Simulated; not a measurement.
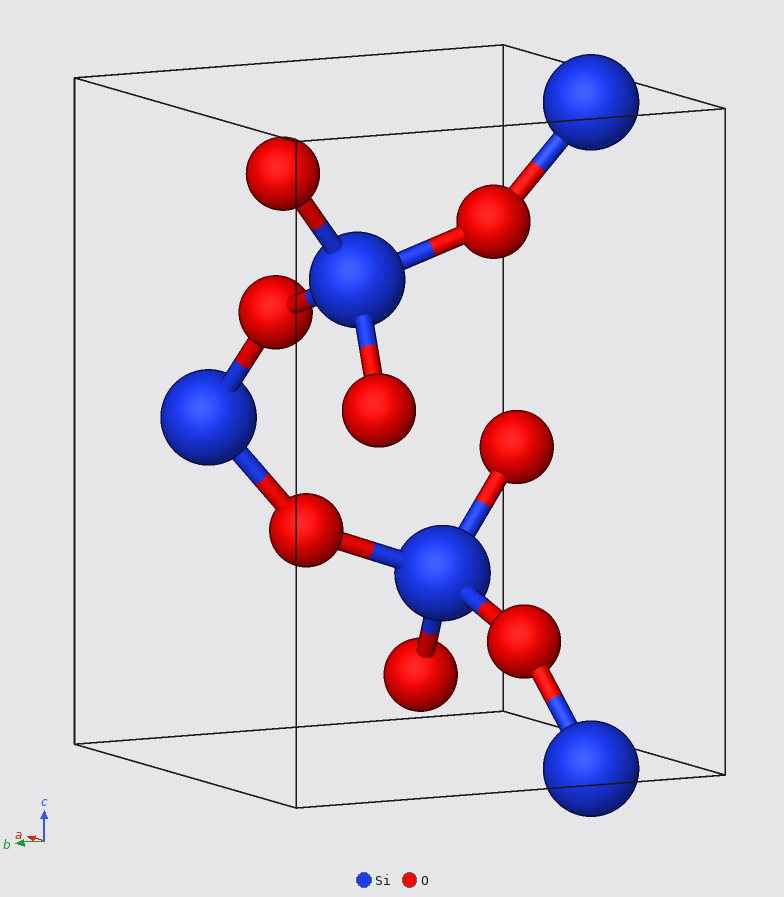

A ball-and-stick rendering, viewed from a general direction. One conventional unit cell is framed, with atoms on its boundary repeated.

SiO2, space group P4_32_12 (No. 96), a = 5.08 Å, b = 5.08 Å, c = 7.10 Å, α = 90.00°, β = 90.00°, γ = 90.00°.

Run with an electronic-structure code, DFT, PBE, plane waves, PAW and these settings: a kinetic-energy cutoff of 420 eV, a 6×6×4 grid in reciprocal space, Fermi-Dirac smearing of 0.02 eV, no spin polarisation.

> How large a gap does the method give, if there is one?

An insulator at this level, with a gap of 5.51 eV, direct.

Starting structure: a structure as deposited in the Crystallography Open Database. Atoms and cell were optimised with DFT, PBE, plane waves, PAW.

Run time: the PBE relaxation behind this (12 atoms in its input) took 64 s of wall time on one NVIDIA H100 GPU, with 2 threads of AMD EPYC 7R13 (Zen 3). The host was shared with other jobs. The program was a development build.
